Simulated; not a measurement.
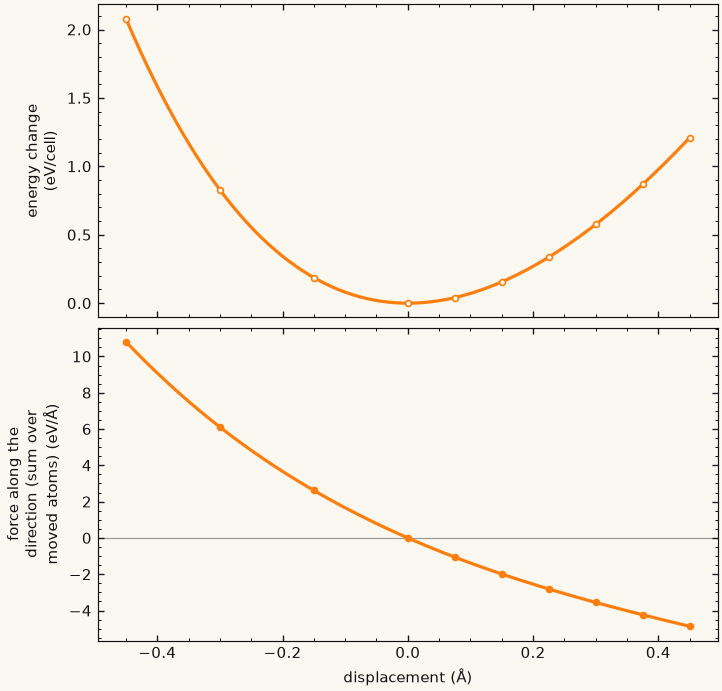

The figure shows the energy change and force along the direction (sum over moved atoms) against displacement for Nb₂O₅, space group C2 (No. 5).

The given structure:
```
CELL_PARAMETERS angstrom
2.98075 -2.54495 0.00800
2.98075 2.54495 0.00800
-2.68696 0.00000 5.07490
ATOMIC_POSITIONS crystal
Nb 0.76627 0.85137 0.70738
Nb 0.14863 0.23373 0.29262
O 0.72293 0.27707 0.50000
O 0.21809 0.63755 0.65087
O 0.11214 0.24251 0.95965
O 0.75749 0.88786 0.04035
O 0.36245 0.78191 0.34913
```

How it was computed, with an electronic-structure code: one atom of a crystal moved along a line, all else fixed, by plane-wave density functional theory with PAW datasets, free energies less that of the undisturbed cell; scalar-relativistic. Level: PBEsol, no spin polarisation.

- wave cutoff: 420 eV
- k mesh: 8×8×6
- occupations: Gaussian
- smearing width: 0.05 eV
- k shift: (0, 0, 0) (mesh steps)
- start: relaxed
- moved atom: 4
- direction: (0.5774, 0.5774, 0.5774) (Cartesian unit vector)

### Is the starting structure at a minimum along this coordinate?

Yes: the energy rises on both sides of the starting structure, which is therefore a minimum along this path.

### What does the force along the direction (sum over moved atoms) do across the range?

It falls from 10.8 eV/Å at displacement −0.450 Å to −4.9 eV/Å at 0.450 Å, and changes sign near 0.00 Å.

The computed values:

```csv
displacement (Å),energy change (eV/cell),force along the direction (sum over moved atoms) (eV/Å)
-0.450,2.08,10.8
-0.300,0.83,6.1
-0.150,0.19,2.6
0.000,0.00,0.0
0.075,0.04,-1.1
0.150,0.16,-2.0
0.225,0.34,-2.8
0.300,0.58,-3.6
0.375,0.87,-4.2
0.450,1.21,-4.9
```

Time and hardware: 10 of the runs behind this (PBEsol single point; inputs of 7 atoms) needed 21 to 42 s of wall time each (median 33 s), on 2 threads of Intel Xeon Platinum 8259CL (Skylake/Cascade Lake). Launch command: `dft run input.yaml --threads 2 --pin off --max-ram 5120MiB --backend cpu --events-out ev --progress --plain --runs-dir out`. The hosts were shared, and the program was a development build.
